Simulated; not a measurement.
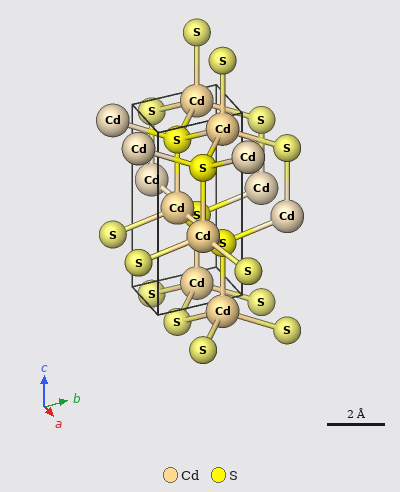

Fig. 1: The starting structure (ball-and-stick view of the cell of the calculation, repeated 2 × 1 × 1, seen slightly off an axis; neighbours outside the cell are drawn fainter).

# Run report: CdS, geometry relaxation (part 1 of 2)

System: CdS (P6₃mc, 4 atoms in the cell).
Method: DFT r2SCAN, scalar-relativistic, plane waves, PAW, no spin polarisation.

The structure was made by swapping elements on the sites of another compound; it need not be a known phase. It belongs to a series of runs on one base structure; here: Zn -> Cd on all its sites, cell and atoms relaxed.

### The program's output
```
Engine: dft, x86_64-unknown-linux-gnu
Pseudopotentials: kind: paw
Pseudopotential: Cd, paw, valence charge 20, recommended cutoff 500 eV (meta_gga), Cd.paw
Pseudopotential: S, paw, valence charge 6, recommended cutoff 500 eV (meta_gga), S.paw
Functional definition: r2SCAN
  parameter k0 = 0.174
  parameter k1 = 0.065
  parameter a1 = 4.9479
  exchange = r2scan_x(k0 = k0, k1 = k1, a1 = a1)
  correlation = r2scan_c
Crystal: 4 atoms, lattice volume = 94.138 Å³
Basis set: ecut = 500 eV, 2383 PW (Γ), exchange–correlation on 120×120×200 points (64 copies of the dense FFT grid, shifted against one another)
Bands: 32, of which v1, the nominal top of the filled ones, is band 26 counted from 1 (25 counted from 0)
Symmetry: 12 space group operations
Space group: P63mc (ITA 186), of the structure as read, at distance tolerance 4.5e-5 Å
k-points: 57 of 576 (time reversal used)
Non-local potential: Cd, projectors of the file, l = 0: 3, l = 1: 2, l = 2: 2, l = 3: 1
Non-local potential: S, projectors of the file, l = 0: 2, l = 1: 2, l = 2: 2
PAW form: soft (Blöchl's): semilocal exchange-correlation on the pseudo side does not see the compensation charge
PAW frozen core: Cd, regenerated for the run's functional (the file was generated under x = pbe(κ = 0.804, μ = 0.2195149727645171), c = pbe(β = 0.06672455060314922))
PAW frozen core: S, regenerated for the run's functional (the file was generated under x = pbe(κ = 0.804, μ = 0.2195149727645171), c = pbe(β = 0.06672455060314922))
PAW one-centre angular grid: Cd, 590 points (default); XC on 160 Gauss nodes
PAW one-centre angular grid: S, 302 points (default); XC on 160 Gauss nodes
Initial density: superposition of atomic densities (neutral atoms: chi_scale 0, normalization atom), corrected by the library's trained network
Initial wavefunctions: pseudopotential atomic-orbital guess
Functional: x = r2scan, c = r2scan; τ floored in thin density (d = 2e-4 eV/Å³)
SCF iter   1: F=—  HF=-18351.083590 eV  |F-HF|=—  |Δ(HF+E_count)|=         —  Δρ=6.14e-3  dr2=1.91e-2  dr2_τ=3.48e-2  ethr=1.77e-3  ⟨swp⟩=6.5  Hψ=7728  notcnv=0
preconditioner: auto → Resta (q_TF=auto, 2.471 Å⁻¹)  ε∞=4.3  [insulator: Δε(μ)=1.769 eV  Ē_g=12.614 eV  σ=0.020 eV  W_gap=1.00  n_scr=22 (ndim 8)  ℏωp=23.0 eV  f_vac=0.111  D(μ)=0.00/eV (n_scr^D=0)  ε∞_Penn≈4.3]
SCF iter   2: F=—  HF=-18351.110620 eV  |F-HF|=—  |Δ(HF+E_count)|=   2.70e-2  Δρ=3.50e-3  dr2=4.85e-3  dr2_τ=9.31e-4  ethr=3.66e-5  ⟨swp⟩=3.1  Hψ=3850  notcnv=0  defer=97
SCF iter   3: F=—  HF=-18351.112703 eV  |F-HF|=—  |Δ(HF+E_count)|=   2.08e-3  Δρ=7.80e-4  dr2=3.83e-4  dr2_τ=2.73e-5  ethr=9.33e-6  ⟨swp⟩=2.4  Hψ=2692  notcnv=0  defer=97
SCF iter   4: F=—  HF=-18351.112864 eV  |F-HF|=—  |Δ(HF+E_count)|=   1.61e-4  Δρ=1.42e-4  dr2=1.87e-5  dr2_τ=9.54e-7  ethr=7.37e-7  ⟨swp⟩=2.8  Hψ=3152  notcnv=0  defer=97
SCF iter   5: F=—  HF=-18351.112883 eV  |F-HF|=—  |Δ(HF+E_count)|=   1.92e-5  Δρ=4.87e-5  dr2=2.30e-6  dr2_τ=8.60e-8  ethr=3.60e-8  ⟨swp⟩=2.0  Hψ=2639  notcnv=0  defer=97
SCF iter   6: F=-18351.112884 eV  HF=-18351.112884 eV  |F-HF|=4.17e-8  |Δ(HF+E_count)|=   1.29e-6  Δρ=8.53e-6  dr2=9.31e-8  dr2_τ=5.76e-9  ethr=1.92e-10  ⟨swp⟩=7.6  Hψ=8988  notcnv=0
SCF 1 converged in 6 iterations: F = -18351.112884 eV  dr2 = 9.31e-8
  greatest PAW one-centre occupation: 1.001 electrons in one spin orbital (limit 2), on the Cd atom at site 0 (counted from 0), in its partial waves of l = 1
relax step   1: F+E_penalty+E_count = -18351.11288421 eV  Δ(F+E_penalty+E_count) = +0.000e0 eV  max|allowed force component| = 2.929e-3 eV/Å  Δτ_max = 0.0000 Å  P = +5.441 GPa  Ω = 94.138 Å³  (6 SCF iters, dr2 threshold 1.00e-7 eV, accepted)
Crystal: 4 atoms, lattice volume = 101.494 Å³
Basis set: ecut = 500 eV, 2587 PW (Γ), exchange–correlation on 120×120×200 points (64 copies of the dense FFT grid, shifted against one another)
Initial density: handed on by an earlier stage of this run
Initial wavefunctions: those handed on with the density
iter 1 solved again at ethr=1.67e-5 eV; its pass at ethr=3.10e-3 eV (dr2=8.68e-3 eV) is discarded
SCF iter   1: F=—  HF=-18350.932079 eV  |F-HF|=—  |Δ(HF+E_count)|=         —  Δρ=3.91e-3  dr2=9.93e-3  dr2_τ=3.12e-1  ethr=1.67e-5  ⟨swp⟩=1.9  Hψ=9365  notcnv=0
preconditioner: auto → Resta (q_TF=auto, 2.441 Å⁻¹)  ε∞=4.3  [insulator: Δε(μ)=1.672 eV  Ē_g=12.189 eV  σ=0.020 eV  W_gap=1.00  n_scr=22 (ndim 8)  ℏωp=22.1 eV  f_vac=0.145  D(μ)=0.00/eV (n_scr^D=0)  ε∞_Penn≈4.3]
SCF iter   2: F=—  HF=-18351.230574 eV  |F-HF|=—  |Δ(HF+E_count)|=   2.98e-1  Δρ=2.07e-3  dr2=6.92e-3  dr2_τ=3.39e-4  ethr=1.67e-5  ⟨swp⟩=3.1  Hψ=4167  notcnv=0
SCF iter   3: F=—  HF=-18351.229218 eV  |F-HF|=—  |Δ(HF+E_count)|=   1.36e-3  Δρ=1.18e-3  dr2=2.67e-3  dr2_τ=2.30e-5  ethr=1.33e-5  ⟨swp⟩=1.0  Hψ=1824  notcnv=0
SCF iter   4: F=—  HF=-18351.228773 eV  |F-HF|=—  |Δ(HF+E_count)|=   4.45e-4  Δρ=4.98e-4  dr2=2.25e-4  dr2_τ=1.14e-5  ethr=5.14e-6  ⟨swp⟩=2.0  Hψ=3192  notcnv=0
SCF iter   5: F=—  HF=-18351.228782 eV  |F-HF|=—  |Δ(HF+E_count)|=   9.19e-6  Δρ=3.34e-4  dr2=8.78e-5  dr2_τ=1.16e-6  ethr=4.32e-7  ⟨swp⟩=1.0  Hψ=1824  notcnv=0
SCF iter   6: F=—  HF=-18351.228779 eV  |F-HF|=—  |Δ(HF+E_count)|=   3.29e-6  Δρ=1.57e-4  dr2=2.48e-5  dr2_τ=5.34e-7  ethr=1.69e-7  ⟨swp⟩=2.0  Hψ=2720  notcnv=0
SCF iter   7: F=—  HF=-18351.228775 eV  |F-HF|=—  |Δ(HF+E_count)|=   4.00e-6  Δρ=3.93e-5  dr2=1.51e-6  dr2_τ=2.71e-8  ethr=4.76e-8  ⟨swp⟩=2.9  Hψ=3279  notcnv=0
SCF iter   8: F=-18351.228775 eV  HF=-18351.228775 eV  |F-HF|=5.56e-8  |Δ(HF+E_count)|=   2.16e-7  Δρ=1.04e-5  dr2=1.10e-7  dr2_τ=2.40e-9  ethr=7.69e-10  ⟨swp⟩=5.2  Hψ=7454  notcnv=0
SCF 2 converged in 8 iterations: F = -18351.228775 eV  dr2 = 1.10e-7
  greatest PAW one-centre occupation: 1.002 electrons in one spin orbital (limit 2), on the Cd atom at site 1 (counted from 0), in its partial waves of l = 1
relax step   2: F+E_penalty+E_count = -18351.22877480 eV  Δ(F+E_penalty+E_count) = -1.159e-1 eV  max|allowed force component| = 1.519e-2 eV/Å  Δτ_max = 0.0034 Å  P = +0.036 GPa  Ω = 101.494 Å³  energy of the carried Pulay correction = -2.257e-3 eV  (8 SCF iters, dr2 threshold 4.00e-7 eV, accepted)
Crystal: 4 atoms, lattice volume = 101.557 Å³
Basis set: ecut = 500 eV, 2575 PW (Γ), exchange–correlation on 120×120×200 points (64 copies of the dense FFT grid, shifted against one another)
iter 1 solved again at ethr=1.14e-7 eV; its pass at ethr=3.10e-3 eV (dr2=5.92e-5 eV) is discarded
SCF iter   1: F=—  HF=-18351.227195 eV  |F-HF|=—  |Δ(HF+E_count)|=         —  Δρ=3.61e-4  dr2=6.75e-5  dr2_τ=2.93e-3  ethr=1.14e-7  ⟨swp⟩=3.0  Hψ=8989  notcnv=0
preconditioner: auto → Resta (q_TF=auto, 2.440 Å⁻¹)  ε∞=4.3  [insulator: Δε(μ)=1.630 eV  Ē_g=12.226 eV  σ=0.020 eV  W_gap=1.00  n_scr=22 (ndim 8)  ℏωp=22.1 eV  f_vac=0.132  D(μ)=0.00/eV (n_scr^D=0)  ε∞_Penn≈4.3]
SCF iter   2: F=—  HF=-18351.228987 eV  |F-HF|=—  |Δ(HF+E_count)|=   1.79e-3  Δρ=1.54e-4  dr2=1.58e-5  dr2_τ=2.16e-6  ethr=1.14e-7  ⟨swp⟩=2.2  Hψ=3658  notcnv=0
SCF iter   3: F=—  HF=-18351.228988 eV  |F-HF|=—  |Δ(HF+E_count)|=   1.10e-6  Δρ=8.68e-5  dr2=6.22e-6  dr2_τ=4.63e-7  ethr=3.04e-8  ⟨swp⟩=1.0  Hψ=1824  notcnv=0
SCF iter   4: F=—  HF=-18351.228997 eV  |F-HF|=—  |Δ(HF+E_count)|=   8.88e-6  Δρ=1.58e-5  dr2=3.02e-7  dr2_τ=1.74e-8  ethr=1.20e-8  ⟨swp⟩=2.0  Hψ=2849  notcnv=0
SCF iter   5: F=—  HF=-18351.228997 eV  |F-HF|=—  |Δ(HF+E_count)|=   9.57e-8  Δρ=6.78e-6  dr2=3.72e-8  dr2_τ=1.14e-9  ethr=5.80e-10  ⟨swp⟩=2.1  Hψ=2781  notcnv=0
SCF iter   6: F=-18351.228997 eV  HF=-18351.228997 eV  |F-HF|=2.23e-9  |Δ(HF+E_count)|=   8.71e-9  Δρ=2.39e-6  dr2=4.80e-9  dr2_τ=3.01e-10  ethr=2.77e-11  ⟨swp⟩=4.0  Hψ=5975  notcnv=0
SCF 3 converged in 6 iterations: F = -18351.228997 eV  dr2 = 4.80e-9
relax step   3: F+E_penalty+E_count = -18351.22899699 eV  Δ(F+E_penalty+E_count) = -2.222e-4 eV  max|allowed force component| = 1.094e-2 eV/Å  Δτ_max = 0.0029 Å  P = +0.001 GPa  Ω = 101.557 Å³  energy of the carried Pulay correction = -2.275e-3 eV  (6 SCF iters, dr2 threshold 1.44e-8 eV, accepted)
Crystal: 4 atoms, lattice volume = 101.561 Å³
iter 1 solved again at ethr=9.09e-8 eV; its pass at ethr=3.10e-3 eV (dr2=4.73e-5 eV) is discarded
SCF iter   1: F=—  HF=-18351.227972 eV  |F-HF|=—  |Δ(HF+E_count)|=         —  Δρ=2.97e-4  dr2=5.34e-5  dr2_τ=1.99e-3  ethr=9.09e-8  ⟨swp⟩=2.8  Hψ=8653  notcnv=0
preconditioner: auto → Resta (q_TF=auto, 2.440 Å⁻¹)  ε∞=4.3  [insulator: Δε(μ)=1.633 eV  Ē_g=12.226 eV  σ=0.020 eV  W_gap=1.00  n_scr=22 (ndim 8)  ℏωp=22.1 eV  f_vac=0.131  D(μ)=0.00/eV (n_scr^D=0)  ε∞_Penn≈4.3]
SCF iter   2: F=—  HF=-18351.229047 eV  |F-HF|=—  |Δ(HF+E_count)|=   1.08e-3  Δρ=1.18e-4  dr2=8.27e-6  dr2_τ=1.48e-6  ethr=9.09e-8  ⟨swp⟩=2.2  Hψ=3546  notcnv=0
SCF iter   3: F=—  HF=-18351.229046 eV  |F-HF|=—  |Δ(HF+E_count)|=   6.36e-7  Δρ=6.51e-5  dr2=3.13e-6  dr2_τ=2.71e-7  ethr=1.59e-8  ⟨swp⟩=1.0  Hψ=1824  notcnv=0
SCF iter   4: F=—  HF=-18351.229045 eV  |F-HF|=—  |Δ(HF+E_count)|=   1.29e-6  Δρ=1.18e-5  dr2=1.92e-7  dr2_τ=8.85e-9  ethr=6.03e-9  ⟨swp⟩=2.0  Hψ=2825  notcnv=0
SCF iter   5: F=—  HF=-18351.229045 eV  |F-HF|=—  |Δ(HF+E_count)|=   5.73e-8  Δρ=5.01e-6  dr2=1.86e-8  dr2_τ=3.68e-10  ethr=3.69e-10  ⟨swp⟩=3.0  Hψ=2905  notcnv=0
SCF iter   6: F=-18351.229045 eV  HF=-18351.229045 eV  |F-HF|=2.76e-10  |Δ(HF+E_count)|=   4.46e-9  Δρ=9.50e-7  dr2=9.24e-10  dr2_τ=5.01e-11  ethr=1.44e-11  ⟨swp⟩=4.0  Hψ=5934  notcnv=0
SCF 4 converged in 6 iterations: F = -18351.229045 eV  dr2 = 9.24e-10
  greatest PAW one-centre occupation: 1.002 electrons in one spin orbital (limit 2), on the Cd atom at site 0 (counted from 0), in its partial waves of l = 1
relax step   4: F+E_penalty+E_count = -18351.22904473 eV  Δ(F+E_penalty+E_count) = -4.774e-5 eV  max|allowed force component| = 2.945e-3 eV/Å  Δτ_max = 0.0026 Å  P = -0.000 GPa  Ω = 101.561 Å³  energy of the carried Pulay correction = -2.276e-3 eV  (6 SCF iters, dr2 threshold 7.48e-9 eV, accepted)
Basis set: ecut = 500 eV, 2575 PW (Γ), exchange–correlation on 128×128×200 points (64 copies of the dense FFT grid, shifted against one another)
Initial wavefunctions: pseudopotential atomic-orbital guess (no wavefunctions were taken with the density)
iter 1 solved again at ethr=8.90e-8 eV; its pass at ethr=3.10e-3 eV (dr2=4.63e-5 eV) is discarded
SCF iter   1: F=—  HF=-18351.231827 eV  |F-HF|=—  |Δ(HF+E_count)|=         —  Δρ=1.52e-4  dr2=3.14e-6  dr2_τ=3.10e-5  ethr=8.90e-8  ⟨swp⟩=3.0  Hψ=12485  notcnv=0
preconditioner: auto → Resta (q_TF=auto, 2.440 Å⁻¹)  ε∞=4.3  [insulator: Δε(μ)=1.634 eV  Ē_g=12.226 eV  σ=0.020 eV  W_gap=1.00  n_scr=22 (ndim 8)  ℏωp=22.1 eV  f_vac=0.130  D(μ)=0.00/eV (n_scr^D=0)  ε∞_Penn≈4.3]
SCF iter   2: F=—  HF=-18351.231832 eV  |F-HF|=—  |Δ(HF+E_count)|=   5.04e-6  Δρ=7.72e-5  dr2=8.18e-7  dr2_τ=9.50e-7  ethr=6.03e-9  ⟨swp⟩=3.0  Hψ=3336  notcnv=0
SCF iter   3: F=—  HF=-18351.231834 eV  |F-HF|=—  |Δ(HF+E_count)|=   1.77e-6  Δρ=9.94e-6  dr2=1.82e-8  dr2_τ=2.14e-8  ethr=1.57e-9  ⟨swp⟩=2.7  Hψ=3052  notcnv=0
SCF iter   4: F=—  HF=-18351.231834 eV  |F-HF|=—  |Δ(HF+E_count)|=   2.87e-8  Δρ=1.46e-6  dr2=5.12e-10  dr2_τ=3.05e-10  ethr=3.50e-11  ⟨swp⟩=2.0  Hψ=3192  notcnv=0
SCF iter   5: F=-18351.231834 eV  HF=-18351.231834 eV  |F-HF|=5.46e-11  |Δ(HF+E_count)|=  9.79e-10  Δρ=1.92e-7  dr2=9.83e-12  dr2_τ=2.23e-11  ethr=1.00e-12  ⟨swp⟩=4.9  Hψ=6185  notcnv=0
SCF 5 converged in 5 iterations: F = -18351.231834 eV  dr2 = 9.83e-12
relax step   5: F+E_penalty+E_count = -18351.23183374 eV  Δ(F+E_penalty+E_count) = -2.789e-3 eV  max|allowed force component| = 2.991e-3 eV/Å  Δτ_max = 0.0000 Å  P = +0.021 GPa  Ω = 101.561 Å³  stress off target by 3.26e-2 GPa  SCF on the basis re-selected at this cell (its energy is not comparable with the rows above)  (5 SCF iters)
```

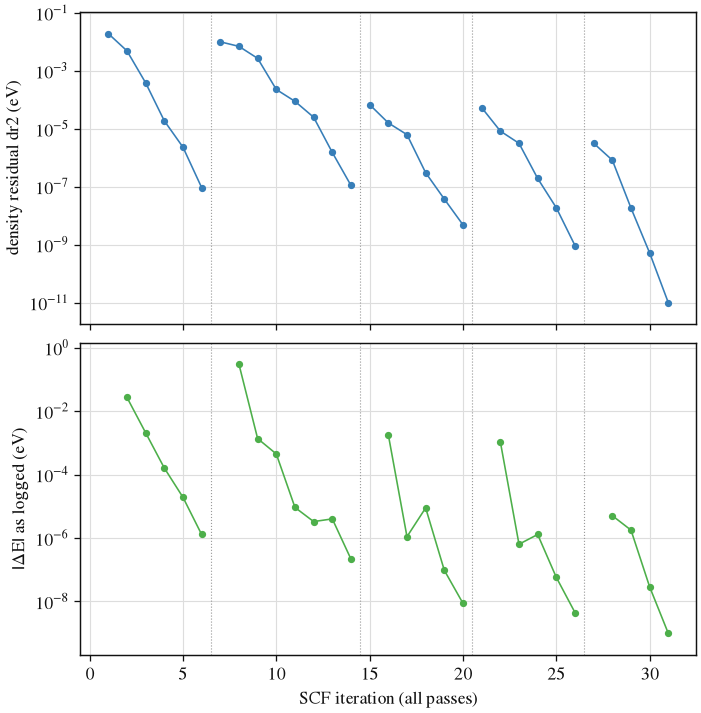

Fig. 2: Convergence of the self-consistent field: density residual dr2 and size of the energy change against the SCF iteration. The dotted lines part the SCF passes of the relaxation: geometry steps, rejected trials and re-solves on a re-selected basis. The 5 passes take 5 to 8 iterations each, 31 in all.

Run time: the r2SCAN cell relaxation behind this (4 atoms in its input) took 80 s on one thread of Intel Xeon 6975P-C (Granite Rapids), with a peak memory of 0.67 GiB. The command was `dft run input.yaml --threads 1 --pin off --max-ram 2560MiB --backend cpu --events-out ev --progress --plain --runs-dir out`. The host was shared, so the time is rough. The program was a development build.
